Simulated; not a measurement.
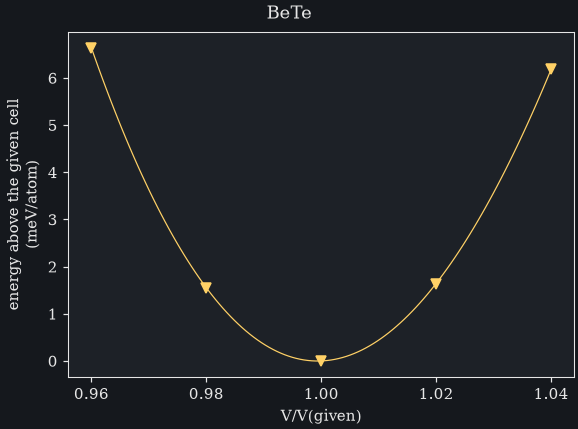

Plotted: energy above the given cell against V/V(given) for BeTe, space group F-43m (No. 216).

Structure:
```xyz
2
Lattice="0.0000 2.8325 2.8325 2.8325 0.0000 2.8325 2.8325 2.8325 0.0000" Properties=species:S:1:pos:R:3 pbc="T T T"
Be    0.0000    0.0000    0.0000
Te    4.2487    4.2487    4.2487
```

Computed with an electronic-structure code: plane-wave density functional theory, PAW datasets, Gaussian smearing 0.05 eV: equation of state, the given cell scaled in volume with shape and atoms relaxed at each volume (as far as symmetry leaves them free); third-order Birch-Murnaghan fit. Level: PBE, no spin polarisation.

PAW set soft_2; wave cutoff 420 eV; k mesh 10×10×10.

V(given) is 22.72 Å³/atom.

From this curve and the settings, what does the calculation give for the pressure and gap on the k mesh at the same points?

The pressure falls from 2.459 GPa at V/V(given) 0.96 to −2.077 GPa at 1.04, and changes sign near 1.00. The gap on the k mesh stays open and runs from 1.931 eV at V/V(given) 0.96 to 2.119 eV at 1.04.

| V/V(given) | pressure (GPa) | gap on the k mesh (eV) |
| --- | --- | --- |
| 0.96 | 2.459 | 1.931 |
| 0.98 | 1.150 | 1.982 |
| 1.00 | −0.035 | 2.030 |
| 1.02 | −1.107 | 2.076 |
| 1.04 | −2.077 | 2.119 |

Timing: 5 of the runs behind this (PBE single point; inputs of 2 atoms) needed 0.81 to 8.2 s of wall time each (median 0.88 s), on 4 threads of Arm Neoverse V2. Launch command: `dft run input.yaml --threads 4 --pin off --max-ram 7168MiB --backend cpu --events-out ev --progress --plain --runs-dir out`. The hosts were shared, and the program was a development build.
